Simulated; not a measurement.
```yaml
crystal:
  lattice:
    - [2.84056, 0.00000, -0.00050]
    - [-1.42028, 2.45999, 0.00000]
    - [-0.00129, -0.00075, 7.23352]
  atoms:
    - { symbol: Ti, position: [0.33333, 0.66667, 0.66667] }
    - { symbol: Ti, position: [0.00000, 0.00000, 0.00000] }
    - { symbol: Ti, position: [0.66667, 0.33333, 0.33333] }
```

Space group R-3m; computed pressure about 4 GPa in this cell; computed without spin polarisation.

Theory: DFT r2SCAN, scalar-relativistic, plane waves, PAW.

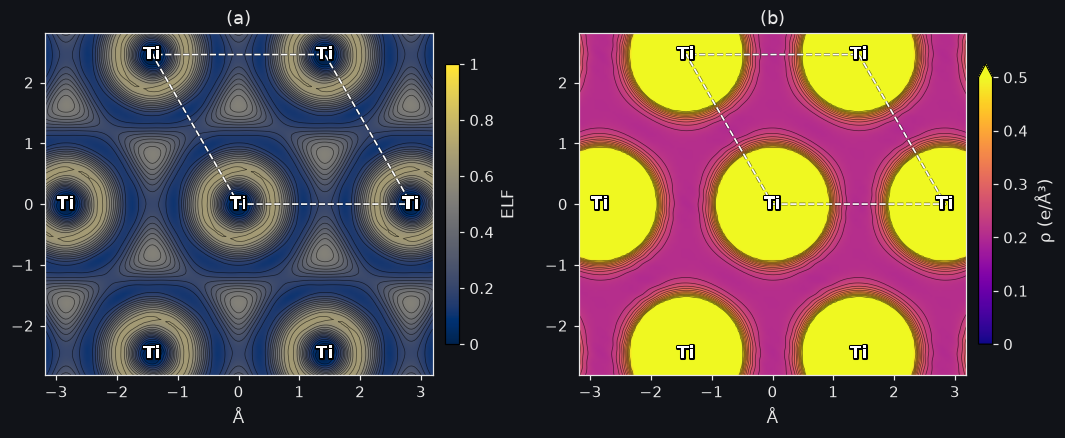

Ti. (a) ELF; (b) valence charge density (pseudo) on the (001) plane of the conventional cell.

The density is the valence pseudo-density of a PAW calculation; it isn't the true density close to the nuclei.

### What does the map show?

Atoms in the plane: Ti.
Ti–Ti (2.84 Å): ρ is about 0.2 e/Å³ halfway; the ELF is about 0.20 at the midpoint: no shared electron pair shows on this line.
Between the atoms the lowest density in this plane is 0.2 e/Å³.
The features right at Ti lie inside the PAW spheres, where the map follows smoothed inner orbitals and isn't to be read closely.

The r2SCAN cell relaxation behind this took 24 s on 2 threads of AMD EPYC 7R43 (Zen 3), with a peak memory of 0.56 GiB. Launch command: `dft run input.yaml --threads 2 --pin off --max-ram 5120MiB --backend cpu --events-out ev --progress --plain --runs-dir out`. The host was shared with other jobs. The program was a development build.
